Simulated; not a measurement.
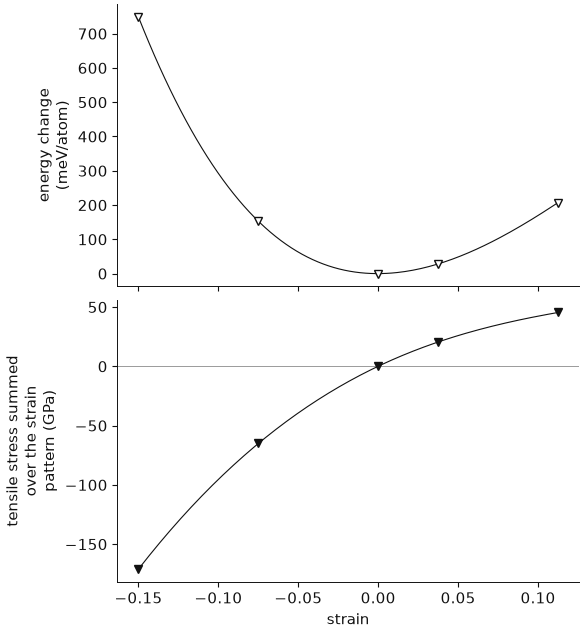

The figure shows the energy change and tensile stress summed over the strain pattern against strain for W₂N₃, space group P6_3/mmc (No. 194).

Structure:
```yaml
crystal:
  lattice:
    - [2.89470, 0.00000, 0.00000]
    - [-1.44735, 2.50688, 0.00000]
    - [0.00000, 0.00000, 15.30457]
  atoms:
    - { symbol: W, position: [0.66667, 0.33333, 0.15464] }
    - { symbol: W, position: [0.33333, 0.66667, 0.84536] }
    - { symbol: W, position: [0.33333, 0.66667, 0.65464] }
    - { symbol: W, position: [0.66667, 0.33333, 0.34536] }
    - { symbol: N, position: [0.66667, 0.33333, 0.91822] }
    - { symbol: N, position: [0.33333, 0.66667, 0.08178] }
    - { symbol: N, position: [0.33333, 0.66667, 0.41822] }
    - { symbol: N, position: [0.66667, 0.33333, 0.58178] }
    - { symbol: N, position: [0.66667, 0.33333, 0.75000] }
    - { symbol: N, position: [0.33333, 0.66667, 0.25000] }
```

How it was computed, with an electronic-structure code: homogeneous strain of a crystal along one Voigt pattern with engineering shear, fractional coordinates fixed, by plane-wave density functional theory with PAW datasets, free energies less that of the undisturbed cell; scalar-relativistic. Level: PBE with D3(BJ), no spin polarisation.

wave cutoff 420 eV; k mesh 18×18×4; occupations Gaussian; smearing width 0.15 eV; k shift (0, 0, 0) (mesh steps); start relaxed; strain pattern (1, 0, 0, 0, 0, 0) (xx yy zz yz xz xy with engineering shear).

Q: Is the starting structure at a minimum along this coordinate?

A: Yes: the energy rises on both sides of the starting structure, which is therefore a minimum along this path.

Q: Read off the course of the tensile stress summed over the strain pattern.

A: It rises from −171 GPa at strain −0.1500 to 45 GPa at 0.1125, and changes sign near 0.000.

Time and hardware: 5 of the runs behind this (PBE+D3(BJ) single point; inputs of 10 atoms) needed 40 to 67 s of wall time each (median 49 s), on 2 threads of Arm Neoverse V1 or Intel Xeon at 2.5 GHz (Skylake/Cascade Lake). Launch command: `dft run input.yaml --threads 2 --pin off --max-ram 5120MiB --backend cpu --events-out ev --progress --plain --runs-dir out`. The hosts were shared, so the times are rough. The program was a development build.
